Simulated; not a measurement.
Input

```
crystal:
  lattice:
    - [4.3797259441, 4.3797259441, 4.3797259441]
    - [-4.3797259441, -4.3797259441, 4.3797259441]
    - [4.3797259441, -4.3797259441, -4.3797259441]
  atoms:
    - { symbol: Si, position: [0.2488457296, 0.2472171344, 0.7488457296] }
    - { symbol: Si, position: [0.5, 0.0, 0.7297254072] }
    - { symbol: Si, position: [0.2527828656, 0.5016285952, 0.5016285952] }
    - { symbol: Si, position: [0.5, 0.2511542704, 0.4983714048] }
    - { symbol: Si, position: [0.7511542704, 0.0, 0.4983714048] }
    - { symbol: Si, position: [0.7472171344, 0.7488457296, 0.7488457296] }
    - { symbol: Si, position: [0.0016285952, 0.5016285952, 0.7527828656] }
    - { symbol: Si, position: [0.2297254072, 0.0, 0.0] }
    - { symbol: Si, position: [0.2488457296, 0.7488457296, 0.2472171344] }
    - { symbol: Si, position: [0.5, 0.4983714048, 0.2511542704] }
    - { symbol: Si, position: [0.7702745928, 0.2702745928, 0.2702745928] }
    - { symbol: Si, position: [-0.0016285952, 0.0, 0.2511542704] }
    - { symbol: Si, position: [0.0016285952, 0.7527828656, 0.5016285952] }
    - { symbol: Si, position: [0.5, 0.7297254072, 0.0] }
    - { symbol: Si, position: [0.7511542704, 0.4983714048, 0.0] }
    - { symbol: Si, position: [-0.0016285952, 0.2511542704, 0.0] }
    - { symbol: C, position: [0.25, 0.25, 0.5] }
    - { symbol: C, position: [0.5, 0.0, 0.4904219302] }
    - { symbol: C, position: [0.25, 0.5, 0.25] }
    - { symbol: C, position: [0.5, 0.2475936418, 0.2475936418] }
    - { symbol: C, position: [0.7475936418, 0.0, 0.2475936418] }
    - { symbol: C, position: [0.75, 0.75, 0.5] }
    - { symbol: C, position: [0.0095780698, 0.5095780698, 0.5095780698] }
    - { symbol: C, position: [0.2524063582, 1.0, 0.7524063582] }
    - { symbol: C, position: [0.2524063582, 0.7524063582, 0.0] }
    - { symbol: C, position: [0.5, 0.4904219302, 0.0] }
    - { symbol: C, position: [0.7475936418, 0.2475936418, 0.0] }
    - { symbol: C, position: [-0.0095780698, 0.0, 0.0] }
    - { symbol: C, position: [0.0, 0.75, 0.25] }
    - { symbol: C, position: [0.5, 0.7524063582, 0.7524063582] }
    - { symbol: C, position: [0.75, 0.5, 0.75] }
    - { symbol: C, position: [0.0, 0.25, 0.75] }
    - { symbol: Li, position: [0.5, 0.0, 0.0] }
  host:
    lattice:
      - [0.0, 2.189862972, 2.189862972]
      - [2.189862972, 0.0, 2.189862972]
      - [2.189862972, 2.189862972, 0.0]
    atoms:
      - { symbol: Si, position: [0.25, 0.25, 0.25] }
      - { symbol: C, position: [0.0, 0.0, 0.0] }
total_charge: 1
basis:
  ecutwfc: 420
  xc_grid: 2
kpoints:
  mp_grid: { grid: [4, 4, 4], shift: [0.5, 0.5, 0.5] }
hamiltonian:
  xc: pbe
scf:
  occupations: { method: gaussian, width: 0.01 }
output:
  forces: true
  stress: false
  eigenvalues: true
  charged_corrections:
    defect_position: [0.5, 0.0, 0.0]
    epsilon: [[10.3878, 0.0, 0.0], [0.0, 10.3878, 0.0], [0.0, 0.0, 10.3878]]
  write_density: true
  write_potential: true
  elf: true
  volumetric_format: npy
relax:
  adjacent_minimum: "off"
  f_tol: 0.025
  max_steps: 45
```

Command:

```sh
dft run input.yaml --threads 4 --pin off --max-ram 8192MiB --backend cpu --events-out ev --progress --plain --runs-dir out
```

The fields are those of the relaxed geometry.

These are results of DFT PBE, scalar-relativistic, plane waves, PAW, not measurements.

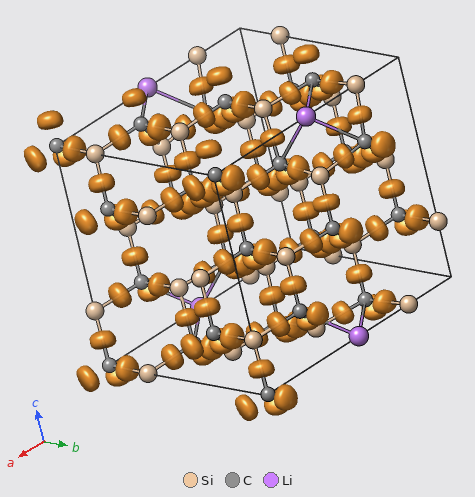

LiSi16C16 (cell charge +1, with a compensating background) (cell with a defect). Isosurface of the ELF at 0.85 (orange), seen at an oblique angle. Core shells and regions of very low density are left out. Sticks mark near contacts.

In a PAW calculation such maps are meaningful between the atoms, not at the nuclei.

Where are the electrons localised?

The surface consists of 64 regions between bonded C–Si atoms (shared pairs), counted in one cell of 33 atoms. Any copies at cell faces, edges or corners count once. Profiles from the grid: Si–C (1.82 Å): the ELF peaks at about 0.95 between the atoms (a covalent bond). Li–C (2.17 Å): the ELF peaks at about 0.80 in the valence shell of C, 0.8 Å from its nucleus, and is about 0.65 at the midpoint.

Does the calculation make it a metal, or give it a gap?

It is gapped, with a Kohn–Sham gap of 1.8 eV on the k-point mesh (the band edges may lie off the mesh, which would make the gap smaller).

The PBE relaxation behind this (33 atoms in its input) took 8.1 s of wall time on 4 threads of AMD EPYC 9R45 (Zen 5), with a peak memory of 1 GiB. The machine was shared with other jobs. The program was a development build.
